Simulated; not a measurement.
```
CELL_PARAMETERS angstrom
3.94607 0.00000 0.00000
0.00000 3.94607 0.00000
0.00000 0.00000 10.85870
ATOMIC_POSITIONS crystal
Sm 0.00000 0.00000 0.00000
Sm 0.50000 0.50000 0.50000
Ge 0.00000 0.00000 0.37909
Ge 0.50000 0.50000 0.87909
Ge 0.00000 0.00000 0.62091
Ge 0.50000 0.50000 0.12091
Mn 0.50000 0.00000 0.25000
Mn 0.00000 0.50000 0.75000
Mn 0.00000 0.50000 0.25000
Mn 0.50000 0.00000 0.75000
```

Space group I4/mmm; a structure from a database of computed crystals, not necessarily the ambient phase; the SCF solution may not be the lowest one; no Hubbard U on the f states and no spin–orbit coupling; the program warned that a starting moment wasn't kept; spin-polarised.

Theory: Kohn-Sham DFT of a periodic cell, revPBE with D3(BJ), built-in PAW.

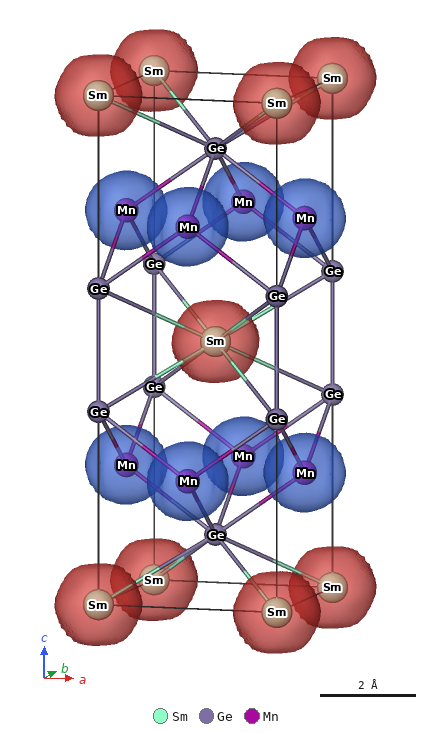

SmMn2Ge2. Isosurfaces of the spin density (up minus down) at +0.2 (red) and −0.2 e/Å³ (blue), seen slightly off an axis. Sticks mark near contacts.

Core electrons are frozen (PAW), and the valence fields are smoothed inside the atomic spheres.

> Describe the spin distribution.

The spin density sits on Sm: +5.6 μB (×2); Mn: −2.2 μB (×4) in one cell of 10 atoms, with smaller moments on other sites: Ge (up to +0.07 μB). The cell of the calculation (5 atoms) carries 1.5 μB of net spin moment.

Run time: the revPBE+D3(BJ) cell relaxation behind this (5 atoms in its input) needed 3.3 min on 2 threads of AMD EPYC 9R14 (Zen 4), with a peak memory of 1.2 GiB. The command was `dft run input.yaml --threads 2 --pin off --max-ram 5632MiB --backend cpu --events-out ev --progress --plain --runs-dir out`. The host was shared, and the program was a development build.
